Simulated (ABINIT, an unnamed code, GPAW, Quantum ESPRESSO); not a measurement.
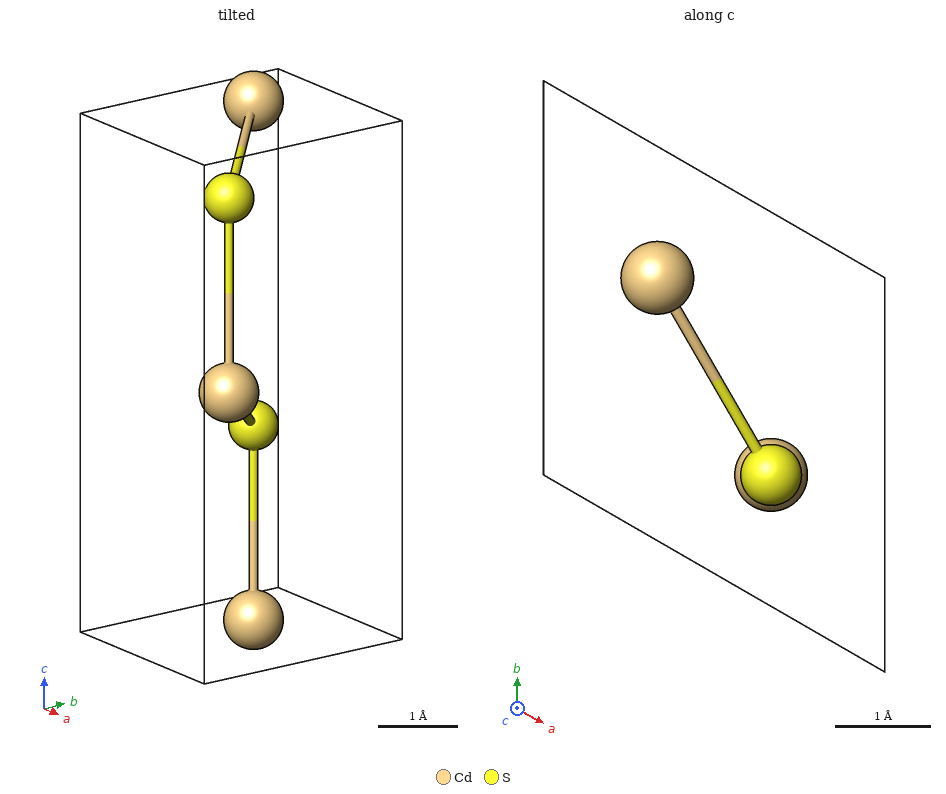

CdS, wurtzite, space group P6₃mc (No. 186), a = 4.150 Å, b = 4.150 Å, c = 6.737 Å, α = 90.00°, β = 90.00°, γ = 120.00° (25.12 Å³/atom). The figure gives a ball-and-stick picture of the atoms, viewed slightly off an axis and along the c axis. Atoms at the boundary of the conventional unit cell (the box) are drawn once for each face, edge or corner they touch. The cell is a structure as deposited in the Crystallography Open Database.

The cell was scaled uniformly, at fixed shape and fractional positions, in five programs or potential sets. Alike in all runs: functional PBE; k mesh 7 × 7 × 4 on the run's cell of 4 atoms; occupations fermi-dirac, width 0.05 eV; no spin polarisation; no spin-orbit coupling.

Energies from GPAW (PAW data 1.2.1):

| volume (Å³/atom) | E − E(lowest point) (meV/atom) |
| --- | --- |
| 23.614 | 41.64 |
| 24.116 | 24.55 |
| 24.618 | 12.32 |
| 25.121 | 4.45 |
| 25.623 | 0.47 |
| 26.126 | 0.00 |
| 26.628 | 2.68 |

Question: Fit a third-order Birch-Murnaghan equation of state to these points.

Answer: V0 = 25.94 Å³/atom, B0 = 53.8 GPa and B0′ = 4.6. V0 lies 3.3 % above the volume of the cell as given.

The same fit in all programs:

| program | V0 (Å³/atom) | B0 (GPa) | B0′ |
| --- | --- | --- | --- |
| GPAW (PAW data 1.2.1) | 25.94 | 53.8 | 4.6 |
| Quantum ESPRESSO (SSSP 1.3 efficiency) | ? | ? | ? |
| unnamed-code LAPW (all-electron) | 26.05 | 53.2 | 4.6 |
| ABINIT (JTH PAW PBE v2.0) | 26.07 | 52.8 | 4.7 |
| unnamed code (unnamed-code PAW soft_1) | 26.05 | 53.2 | 4.6 |

Question: Estimate the row of Quantum ESPRESSO (SSSP 1.3 efficiency).

Answer: V0 = 26.08 Å³/atom, B0 = 53.5 GPa and B0′ = 4.6. The other rows span 25.94 to 26.07 Å³/atom and 52.8 to 53.8 GPa.

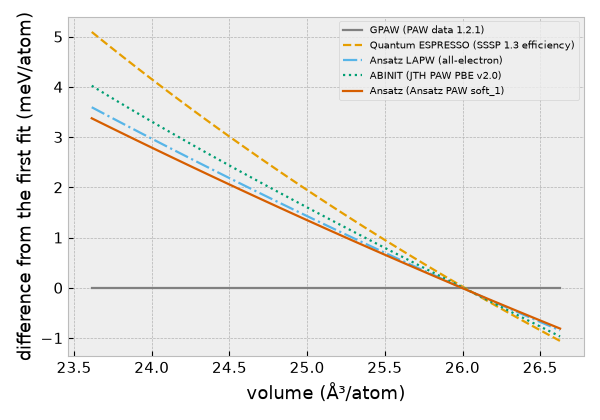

Each fitted curve, counted from its own minimum, less that of GPAW (PAW data 1.2.1). With one functional throughout, the spread comes from potentials, basis sets and numerical settings; B0′ is uncertain by a few tenths over so narrow a range.

Caveat: the cell was scaled at fixed shape and fractional positions, which overstates the stiffness of a crystal with free parameters, most of all of layers and chains.

Wall time of the runs with 4 atoms in the input: PBE equation of state in the unnamed code (2 runs), 33 s to 2.8 min each on 1 to 2 threads. They ran on various Arm Neoverse and Intel Xeon processors. The times give a sense of scale. The hosts were shared with other jobs. The unnamed code was a development build. The version of Quantum ESPRESSO was 7.5.
